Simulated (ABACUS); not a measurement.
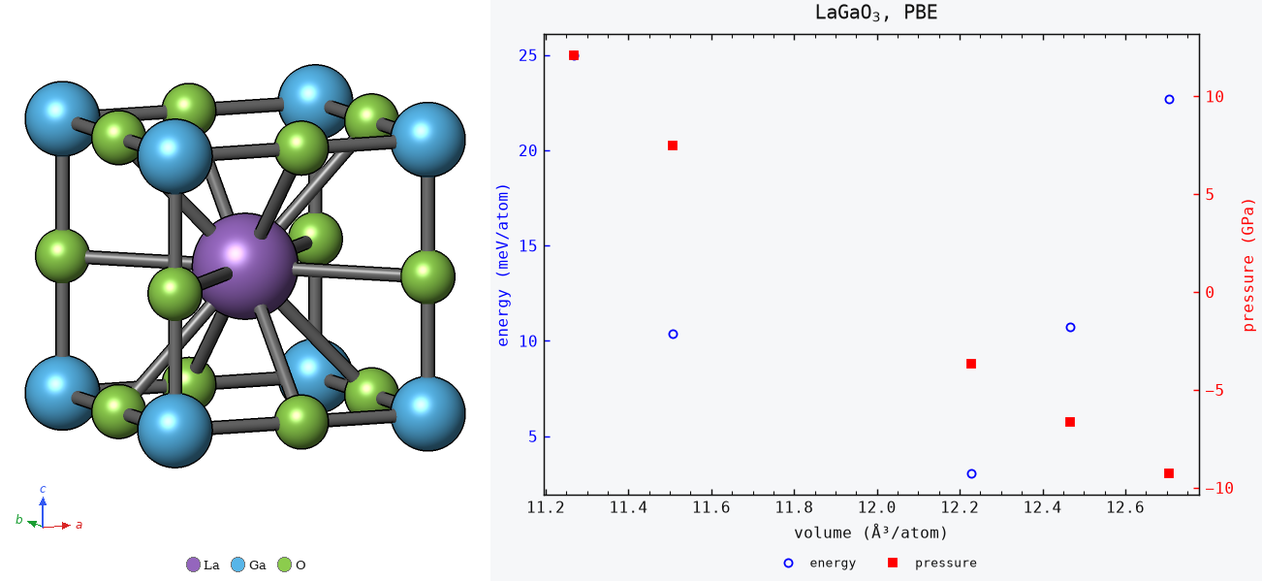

Plotted: energy and pressure against volume for LaGaO₃, space group Pm-3m (No. 221). The conventional cell is drawn beside the plot.

The given structure:
```
CELL_PARAMETERS angstrom
3.91346 0.00000 0.00000
0.00000 3.91346 0.00000
0.00000 0.00000 3.91346
ATOMIC_POSITIONS crystal
La 0.50000 0.50000 0.50000
Ga 0.00000 0.00000 0.00000
O 0.50000 0.00000 0.00000
O 0.00000 0.00000 0.50000
O 0.00000 0.50000 0.00000
```

Method: DFT in plane waves or numerical atomic orbitals with pseudopotentials, no spin polarisation; energies at scaled volumes of the given cell, shape and fractions fixed, counted from the fit's minimum, third-order Birch-Murnaghan fit (ABACUS 3.10.1). Level: PBE.

```
         setting                                value
          k mesh                                7×7×7
     occupations                          Fermi–Dirac
  smearing width                              0.05 eV
      potentials  PseudoDojo NC SR 0.4.1 PBE standard
     wave cutoff                              1510 eV
  density cutoff                              6041 eV
program settings                             basis pw
```

The points at volume 11.75 Å³/atom and 11.99 Å³/atom are left out of the plot. What values does the calculation give there?

```tsv
volume (Å³/atom)	energy (meV/atom)	pressure (GPa)
11.75	2.26	3.37
11.99	0.02	-0.34
```

Cost: 8 timed runs behind this (PBE equation of state; inputs of 5 atoms) took 21 s to 2.9 min of wall time each (median 26 s), on 4 MPI ranks of Intel Xeon Platinum 8559C (Emerald Rapids). Launch command: `OMP_NUM_THREADS=1 mpirun -np 4 abacus > log`. The hosts were shared with other jobs, which can slow a run.
